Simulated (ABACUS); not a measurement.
**Band-structure run of HgS (part 2 of 2)**

Continued. System: HgS (P3₂21, 6 atoms in the cell). Method: Kohn-Sham DFT of a periodic cell, PBEsol, SPMS ONCV 1.0 PBE, no spin polarisation (ABACUS 3.10.1); cutoff 897.98 eV, fermi-dirac of 0.05 eV. The structure derives from an entry of the Crystallography Open Database. It belongs to a series of runs on one base structure; here: bands on the converged density.

Geometry of the input (Å; fractional positions):
```
4.1450  0.0000  0.0000
-2.0725  3.5897  0.0000
0.0000  0.0000  9.4960
Hg 0.2802  0.2802  0.0000
Hg 0.7198  0.0000  0.6667
Hg 0.0000  0.7198  0.3333
S  0.5111  0.5111  0.5000
S  0.4889  0.0000  0.1667
S  -0.0000  0.4889  0.8333
```

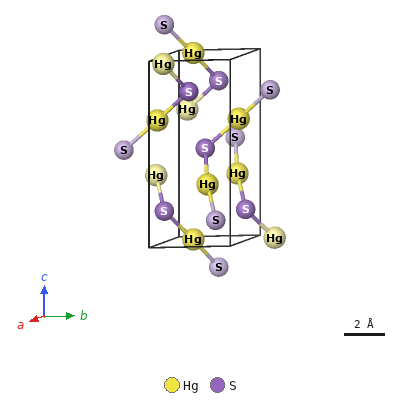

Figure 1. The input geometry (ball-and-stick view of the cell of the calculation, seen slightly off an axis; neighbours outside the cell are drawn fainter). An atom can appear more than once, as a periodic image.

## What the program printed, continued
```
 STATE ENERGY(eV) AND OCCUPATIONS    NSPIN == 1
 1/15 kpoint (Cartesian) = 0.0000 0.0000 0.0000 (8621 pws)
       1       -105.363      0.0350877
       2       -105.363      0.0350877
       3       -105.363      0.0350877
       4       -53.8641      0.0350877
       5       -53.8641      0.0350877
       6       -53.8629      0.0350877
       7       -53.6437      0.0350877
       8       -53.6434      0.0350877
       9       -53.6434      0.0350877
      10       -53.6259      0.0350877
      11       -53.6259      0.0350877
      12       -53.6254      0.0350877
      13       -4.40799      0.0350877
      14       -3.42693      0.0350877
      15       -3.42693      0.0350877
      16        1.63450      0.0350877
      17        1.63450      0.0350877
      18        2.11789      0.0350877
      19        2.16204      0.0350877
      20        2.16204      0.0350877
      21        2.48726      0.0350877
      22        2.60364      0.0350877
      23        2.69318      0.0350877
      24        2.69318      0.0350877
      25        2.97461      0.0350877
      26        2.97461      0.0350877
      27        3.07735      0.0350877
      28        3.07735      0.0350877
      29        3.13517      0.0350877
      30        3.14656      0.0350877
      31        4.77567      0.0350877
      32        4.77567      0.0350877
      33        7.06658      0.0350877
      34        7.52373      0.0350877
      35        7.52600      0.0350877
      36        7.52600      0.0350877
      37        8.63546      0.0350877
      38        8.95282      0.0350877
      39        8.95282      0.0350877
      40        10.3205    1.14616e-07
      41        12.2096    4.47900e-24
      42        12.2096    4.47899e-24
      43        13.7872    8.88145e-38
      44        13.7872    8.88144e-38
      45        14.5214    3.72302e-44
      46        15.4872    1.52212e-52
      47        15.4872    1.52212e-52
      48        16.4372    8.51715e-61
      49        17.4108    2.98033e-69
      50        18.2029    3.92328e-76
      51        18.2029    3.92328e-76
      52        18.6755    3.08375e-80
      53        18.6755    3.08374e-80

 2/15 kpoint (Cartesian) = 0.020105 0.011607 0.0000 (8623 pws)
       1       -105.363      0.0350877
       2       -105.363      0.0350877
       3       -105.363      0.0350877
       4       -53.8641      0.0350877
       5       -53.8641      0.0350877
       6       -53.8629      0.0350877
       7       -53.6437      0.0350877
       8       -53.6434      0.0350877
       9       -53.6434      0.0350877
      10       -53.6260      0.0350877
      11       -53.6259      0.0350877
      12       -53.6254      0.0350877
      13       -4.37377      0.0350877
      14       -3.42232      0.0350877
      15       -3.41211      0.0350877
      16        1.61467      0.0350877
      17        1.62587      0.0350877
      18        2.12632      0.0350877
      19        2.18158      0.0350877
      20        2.22245      0.0350877
      21        2.49259      0.0350877
      22        2.61020      0.0350877
      23        2.69835      0.0350877
      24        2.70150      0.0350877
      25        2.96866      0.0350877
      26        2.97612      0.0350877
      27        3.05766      0.0350877
      28        3.08359      0.0350877
      29        3.14920      0.0350877
      30        3.15472      0.0350877
      31        4.78508      0.0350877
      32        4.81469      0.0350877
      33        6.83294      0.0350877
      34        6.99835      0.0350877
      35        7.51499      0.0350877
      36        7.95446      0.0350877
      37        8.54097      0.0350877
      38        8.80545      0.0350877
      39        8.89678      0.0350877
      40        10.4097    1.92793e-08
      41        12.4146    7.42643e-26
      42        12.4386    4.58796e-26
      43        13.4727    4.78547e-35
      44        13.6325    1.95664e-36
      45        14.5849    1.04646e-44
      46        15.4066    7.61748e-52
      47        15.4758    1.90955e-52
      48        16.4314    9.56129e-61
      49        17.3544    9.20586e-69
      50        17.8718    2.94970e-73
      51        18.1809    6.09785e-76
      52        18.5004    1.02243e-78
      53        18.7881    3.24450e-81

 3/15 kpoint (Cartesian) = 0.040209 0.023215 0.0000 (8615 pws)
       1       -105.363      0.0350877
       2       -105.363      0.0350877
       3       -105.363      0.0350877
       4       -53.8642      0.0350877
       5       -53.8642      0.0350877
       6       -53.8629      0.0350877
       7       -53.6438      0.0350877
       8       -53.6435      0.0350877
       9       -53.6434      0.0350877
      10       -53.6260      0.0350877
      11       -53.6259      0.0350877
      12       -53.6255      0.0350877
      13       -4.27738      0.0350877
      14       -3.41094      0.0350877
      15       -3.37089      0.0350877
      16        1.58113      0.0350877
      17        1.61548      0.0350877
      18        2.14869      0.0350877
      19        2.23806      0.0350877
      20        2.34011      0.0350877
      21        2.49648      0.0350877
      22        2.62940      0.0350877
      23        2.72256      0.0350877
      24        2.72842      0.0350877
      25        2.95420      0.0350877
      26        2.98458      0.0350877
      27        3.03131      0.0350877
      28        3.10260      0.0350877
      29        3.15880      0.0350877
      30        3.18787      0.0350877
      31        4.80376      0.0350877
      32        4.91109      0.0350877
      33        6.15235      0.0350877
      34        6.81329      0.0350877
      35        7.46154      0.0350877
      36        7.84460      0.0350877
      37        8.18249      0.0350877
      38        8.58229      0.0350877
      39        8.83656      0.0350877
      40        10.8190    5.36131e-12
      41        12.4258    5.93396e-26
      42        12.7421    1.06192e-28
      43        13.1232    5.19508e-32
      44        13.6713    9.00958e-37
      45        14.5644    1.57570e-44
      46        15.2657    1.27545e-50
      47        15.5032    1.10541e-52
      48        15.9853    7.17872e-57
      49        17.3422    1.17313e-68
      50        17.6274    3.91685e-71
      51        18.1466    1.20908e-75
      52        18.5701    2.53734e-79
      53        18.6480    5.34598e-80

 4/15 kpoint (Cartesian) = 0.060314 0.034822 0.0000 (8636 pws)
       1       -105.363      0.0350877
       2       -105.363      0.0350877
       3       -105.363      0.0350877
       4       -53.8643      0.0350877
       5       -53.8642      0.0350877
       6       -53.8630      0.0350877
       7       -53.6439      0.0350877
       8       -53.6436      0.0350877
       9       -53.6435      0.0350877
      10       -53.6260      0.0350877
      11       -53.6259      0.0350877
      12       -53.6256      0.0350877
      13       -4.13793      0.0350877
      14       -3.39826      0.0350877
      15       -3.31302      0.0350877
      16        1.56454      0.0350877
      17        1.62159      0.0350877
      18        2.16003      0.0350877
      19        2.29730      0.0350877
      20        2.43017      0.0350877
      21        2.48132      0.0350877
      22        2.67795      0.0350877
      23        2.76480      0.0350877
      24        2.77942      0.0350877
      25        2.95488      0.0350877
      26        3.01078      0.0350877
      27        3.04054      0.0350877
      28        3.13358      0.0350877
      29        3.17432      0.0350877
      30        3.21312      0.0350877
      31        4.79229      0.0350877
      32        4.97607      0.0350877
      33        5.64431      0.0350877
      34        6.63354      0.0350877
      35        7.22366      0.0350877
      36        7.41159      0.0350877
      37        7.83817      0.0350877
      38        8.43100      0.0350877
      39        8.71799      0.0350877
      40        11.2851    4.79634e-16
      41        12.0341    1.49685e-22
      42        12.6858    3.27256e-28
      43        12.7896    4.10397e-29
      44        14.2793    4.71855e-42
      45        14.5587    1.76639e-44
      46        15.0223    1.66125e-48
      47        15.4840    1.62075e-52
      48        15.9644    1.09014e-56
      49        17.1821    2.88521e-67
      50        17.4796    7.52276e-70
      51        18.2020    3.99975e-76
      52        18.4367    3.65509e-78
      53        19.1848    1.16165e-84

 5/15 kpoint (Cartesian) = 0.080418 0.046429 0.0000 (8628 pws)
       1       -105.363      0.0350877
       2       -105.363      0.0350877
       3       -105.363      0.0350877
       4       -53.8643      0.0350877
       5       -53.8642      0.0350877
       6       -53.8630      0.0350877
       7       -53.6439      0.0350877
       8       -53.6437      0.0350877
       9       -53.6435      0.0350877
      10       -53.6260      0.0350877
      11       -53.6259      0.0350877
      12       -53.6257      0.0350877
      13       -3.98755      0.0350877
      14       -3.38905      0.0350877
      15       -3.25379      0.0350877
      16        1.57104      0.0350877
      17        1.64470      0.0350877
      18        2.15172      0.0350877
      19        2.32342      0.0350877
      20        2.42807      0.0350877
      21        2.44548      0.0350877
      22        2.74034      0.0350877
      23        2.79757      0.0350877
      24        2.85191      0.0350877
      25        2.97635      0.0350877
      26        3.06685      0.0350877
      27        3.15088      0.0350877
      28        3.17874      0.0350877
      29        3.19964      0.0350877
      30        3.23051      0.0350877
      31        4.68204      0.0350877
      32        4.88448      0.0350877
      33        5.45018      0.0350877
      34        6.55635      0.0350877
      35        6.62668      0.0350877
      36        7.15924      0.0350877
      37        7.71482      0.0350877
      38        8.31975      0.0350877
      39        8.53605      0.0350877
      40        11.2054    2.36237e-15
      41        11.9243    1.34628e-21
      42        12.3378    3.44432e-25
      43        12.5542    4.54940e-27
      44        14.3348    1.55463e-42
      45        14.7076    8.98308e-46
      46        15.4275    5.01643e-52
      47        15.5745    2.65178e-53
      48        16.1179    5.05211e-58
      49        16.9699    2.01328e-65
      50        17.4478    1.42109e-69
      51        18.5990    1.42294e-79
      52        18.7994    2.58420e-81
      53        19.5767    4.57922e-88

 6/15 kpoint (Cartesian) = 0.10052 0.058037 0.0000 (8628 pws)
       1       -105.363      0.0350877
       2       -105.363      0.0350877
       3       -105.363      0.0350877
       4       -53.8644      0.0350877
       5       -53.8642      0.0350877
       6       -53.8630      0.0350877
       7       -53.6440      0.0350877
       8       -53.6438      0.0350877
       9       -53.6436      0.0350877
      10       -53.6261      0.0350877
      11       -53.6259      0.0350877
      12       -53.6257      0.0350877
      13       -3.86865      0.0350877
      14       -3.38483      0.0350877
      15       -3.21011      0.0350877
      16        1.59060      0.0350877
      17        1.67310      0.0350877
      18        2.13510      0.0350877
      19        2.30124      0.0350877
      20        2.40052      0.0350877
      21        2.40516      0.0350877
      22        2.74607      0.0350877
      23        2.82807      0.0350877
      24        2.92093      0.0350877
      25        3.00216      0.0350877
      26        3.11024      0.0350877
      27        3.15907      0.0350877
      28        3.19309      0.0350877
      29        3.21614      0.0350877
      30        3.51657      0.0350877
      31        4.52637      0.0350877
      32        4.76497      0.0350877
      33        5.29485      0.0350877
      34        6.23121      0.0350877
      35        6.52237      0.0350877
      36        6.97755      0.0350877
      37        7.76747      0.0350877
      38        8.24626      0.0350877
      39        8.37698      0.0350877
      40        10.8423    3.36499e-12
      41        11.8419    6.99699e-21
      42        12.0761    6.46858e-23
      43        12.3551    2.43821e-25
      44        14.4391    1.93174e-43
      45        14.9340    9.71390e-48
      46        15.5097    9.70710e-53
      47        15.9772    8.43132e-57
      48        16.0880    9.19880e-58
      49        16.8591    1.84600e-64
      50        17.7551    3.04063e-72
      51        18.9332    1.78032e-82
      52        19.4268    9.19003e-87
      53        19.9318        0.00000

[... levels at 9 further k points ...]

 --------------------------------------------
 !FINAL_ETOT_IS -14220.88581494721 eV
 --------------------------------------------

 Output bands in file: OUT.HgS/BANDS_1.dat
```

## Standard output
```
ABACUS v3.10.1

               Atomic-orbital Based Ab-initio Computation at UStc

 dft_functional readin is: pbesol
 dft_functional in pseudopot file is: PBE
 Please make sure this is what you need
 dft_functional readin is: pbesol
 dft_functional in pseudopot file is: PBE
 Please make sure this is what you need

%%%%%%%%%%%%%%%%%%%%%%%%%%%%%%%%%%%%%%%%%%%%%%%%%%%%%%%%%%%%%%%%%%%%%%%%%%%%%%%%%%%%%%%%%%%%%%%%%%%%%%%%%
 Warning: the number of valence electrons in pseudopotential > 12 for Hg: [Xe] 4f14 5d10 6s2
 Pseudopotentials with additional electrons can yield (more) accurate outcomes, but may be less efficient.
 If you're confident that your chosen pseudopotential is appropriate, you can safely ignore this warning.
%%%%%%%%%%%%%%%%%%%%%%%%%%%%%%%%%%%%%%%%%%%%%%%%%%%%%%%%%%%%%%%%%%%%%%%%%%%%%%%%%%%%%%%%%%%%%%%%%%%%%%%%%

 UNIFORM GRID DIM        : 45 * 45 * 96
 UNIFORM GRID DIM(BIG)   : 45 * 45 * 96
 ---------------------------------------------------------
 ---------------------------------------------------------
 SPIN    KPOINTS         PROCESSORS  THREADS
 1       57              4           4
 ---------------------------------------------------------
 Use plane wave basis
 ---------------------------------------------------------
 ELEMENT NATOM       XC
 Hg      3
 S       3
 ---------------------------------------------------------
 Initial plane wave basis and FFT box
 ---------------------------------------------------------
 -------------------------------------------
 NONSELF-CONSISTENT :
 -------------------------------------------
 START CHARGE      : file
 ITER       ETOT/eV          EDIFF/eV         DRHO
 DA1     -1.42208858e+04   0.00000000e+00   0.0000e+00
```
